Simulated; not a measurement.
A series of calculations on Fe2B

**1. Relaxation**

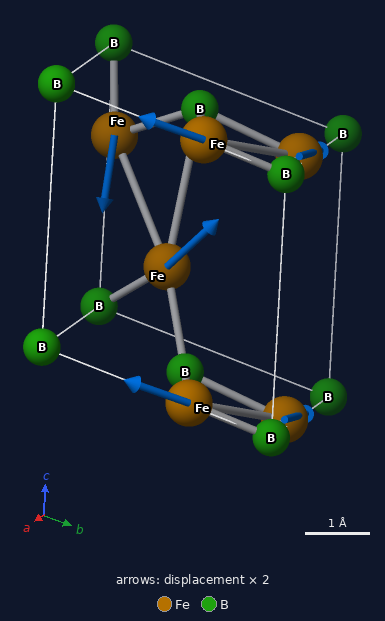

A relaxation of crystalline Fe2B (set up in I-42m) (coarse preliminary run). The starting structure is drawn; blue arrows show the displacements (the part carried along by the change of the cell is left out), magnified 2 times.

A ball-and-stick model of the cell of the calculation, seen slightly off an axis.

Theory: DFT PBEsol, scalar-relativistic, plane waves, PAW. (plane-wave cutoff 420 eV; k-point mesh 6 × 6 × 6; occupations gaussian; smearing width 0.1 eV; collinear spin; cell and atoms relaxed; force threshold 0.05 eV/Å; at most 80 steps)

Q: Atoms of which element are displaced furthest, and by how much?

A: Iron: up to 0.62 Å, against 0.00 Å for boron.

Q: What happened in the run?

A: The largest moves relative to the cell, 0.62 Å, are those of Fe atoms. B stays in place. The drawn cell changes as follows: a = b = c 4.166 → 4.228 Å (+1.5 %), α 104.9° → 109.7°, β 104.9° → 109.7°, γ 119.1° → 109.1°; the volume changes by +6.9 %. Some distances before and after: Fe–Fe 2.392 → 3.456 Å, B–Fe 1.465 → 2.114 Å, B–Fe 2.708 → 2.114 Å, B–Fe 2.538 → 2.114 Å. New near contacts form, among them: B–Fe (2.71 → 2.11 Å). Near contacts open, among them: Fe–Fe (2.39 → 3.44 Å), Fe–Fe (2.39 → 3.46 Å). Bond angles that change, for instance: Fe–Fe–Fe 120.9° → 180.0°, Fe–Fe–B 79.9° → 125.5°, Fe–Fe–B 166.2° → 125.5°. The space group (tolerance 0.01 Å) goes from I-42m (No. 121) to P4/mmm (No. 123). Over 9 accepted moves (11 points after the start) the energy falls by 2383 meV per atom. The largest force component goes from 10 to 0.00023 eV/Å. The pressure goes from 108.02 to −0.07 GPa. The SCF was repeated twice at an unchanged geometry on a basis and grid sized afresh for the cell, which shifted the energy by 9.9 meV per atom at most. Cost: 110 s on 1 thread of Intel(R) Xeon(R) 6975P-C (Granite Rapids) (shared host), peak memory 0.48 GiB.

**2. A change**

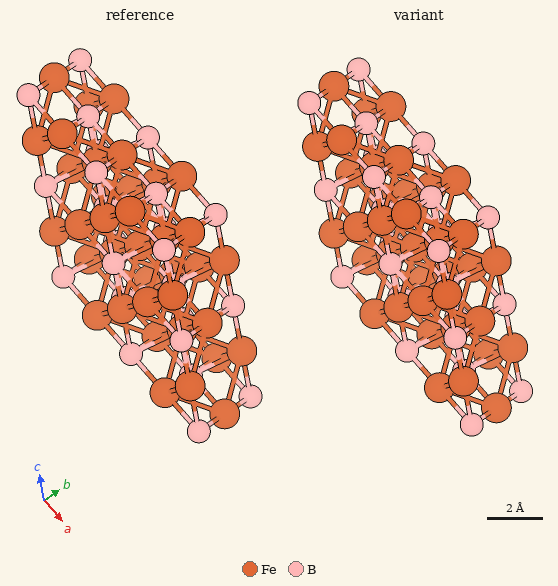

Left: a crystal of Fe$_{2}$B (set up in P4/mmm). Right: the same structure after one change, at the same scale. A ball-and-stick model of the cell of the calculation, repeated 2 × 1 × 2 with one cell outlined, seen slightly off an axis.

Level of theory: DFT PBEsol, scalar-relativistic, plane waves, PAW. (plane-wave cutoff 420 eV; occupations gaussian; smearing width 0.1 eV; collinear spin) The k-mesh is chosen for each cell (10×10×10, 12×12×12).

The crystal is put under a hydrostatic pressure of 40 GPa. Cell and atoms are relaxed at that pressure.

And its effect?

The energy rises by 135 meV per atom. (The two runs use different k-meshes.) Pressure: 0.0 GPa before, 40.0 GPa after. The absolute magnetisation per cell goes from 8.23 to 7.01 μB (net moment 7.65 and 6.62 μB). Cell: a = b = c 4.233 → 4.048 Å (−4.4 %), γ 109.0° → 109.2°. Volume −12.5 %. No atom moves by more than 0.005 Å relative to the cell. Among the bonded contacts that change: Fe–Fe 2.457 → 2.346 Å, Fe–Fe 2.437 → 2.333 Å, B–Fe 2.116 → 2.024 Å. The space group stays P4/mmm (No. 123).

**3. Series**

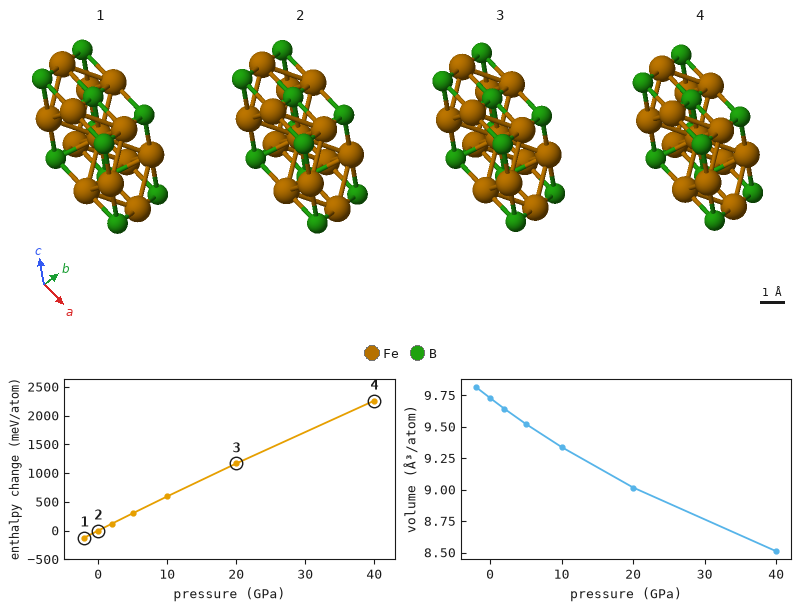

Members of a series of calculations on solid Fe2B (set up in P4/mmm), marked on the first curve. Style: ball-and-stick. Shown: the cell of the calculation, slightly off an axis.

The calculation used DFT PBEsol, scalar-relativistic, plane waves, PAW. Set-up: plane-wave cutoff 420 eV; occupations gaussian; smearing width 0.1 eV; collinear spin. The k-mesh is chosen for each cell (10×10×10, 12×12×12).

Describe the series.

The structure is relaxed at several pressures. 1 (pressure −2.0 GPa): enthalpy change −122 meV/atom, volume 9.82 Å³ per atom. 2 (pressure 0.0 GPa): enthalpy change 0.0 meV/atom, volume 9.73 Å³ per atom. 3 (pressure 20.0 GPa): enthalpy change 1167 meV/atom, volume 9.02 Å³ per atom. 4 (pressure 40.0 GPa): enthalpy change 2259 meV/atom, volume 8.51 Å³ per atom. The rest compares 1 with 4. Cell: a = b = c 4.245 → 4.048 Å (−4.6 %), γ 109.0° → 109.2°. Volume −13.3 %. Among the bonded contacts that change: Fe–Fe 2.465 → 2.346 Å, Fe–Fe 2.444 → 2.333 Å, B–Fe 2.123 → 2.024 Å.
